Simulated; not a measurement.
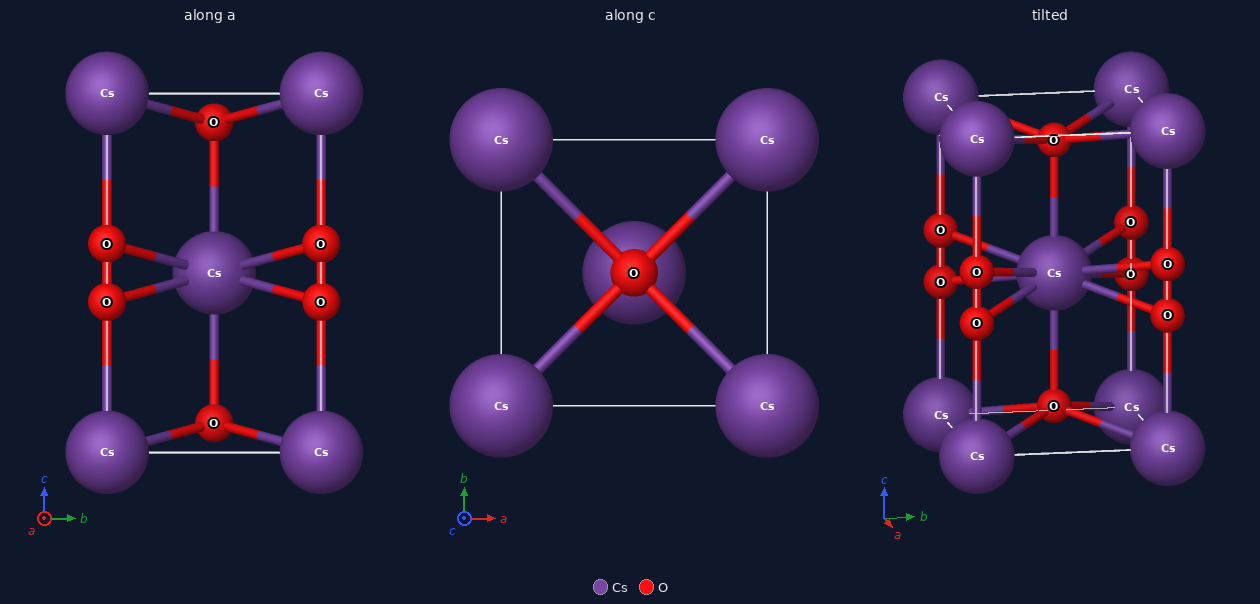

View along the a axis, along the c axis and slightly off an axis, drawn as a ball-and-stick model. Lines trace the edges of the conventional unit cell. Cell: a = 4.387 Å, b = 4.387 Å, c = 7.350 Å, α = 90.00°, β = 90.00°, γ = 90.00°.

What is this?

The material is CsO2. The space group is I4/mmm (No. 139); the lattice is body-centred tetragonal. It has 6 atoms to the cell (2 Cs, 4 O). About every Cs there are ten O at about 3.1 to 3.2 Å. Each O atom is coordinated by five Cs and one O in a distorted octahedral arrangement (about 3.1 to 3.2 Å to Cs, 1.2 Å to O). With all bonds counted the structure is a three-dimensional framework. Leaving out the bonds to Cs, what remains is separate O2 groups.

Source of the structure: a structure as deposited in the Crystallography Open Database. The cell was then strained or its atoms displaced on purpose. It was run through an electronic-structure code as a DFT input.

At this level of theory the run's own cell isn't at rest (compressed, at 6 GPa and force components up to 8.6 eV/Å), so its distances can differ from those at equilibrium, the more so the softer the solid.

Time and hardware: a run of the calculation behind this (3 atoms in its input) took 6.2 s of wall time on one thread of Intel Xeon Platinum 8259CL (Skylake/Cascade Lake), with a peak memory of 0.49 GiB. The host was shared with other jobs. The program was a development build.
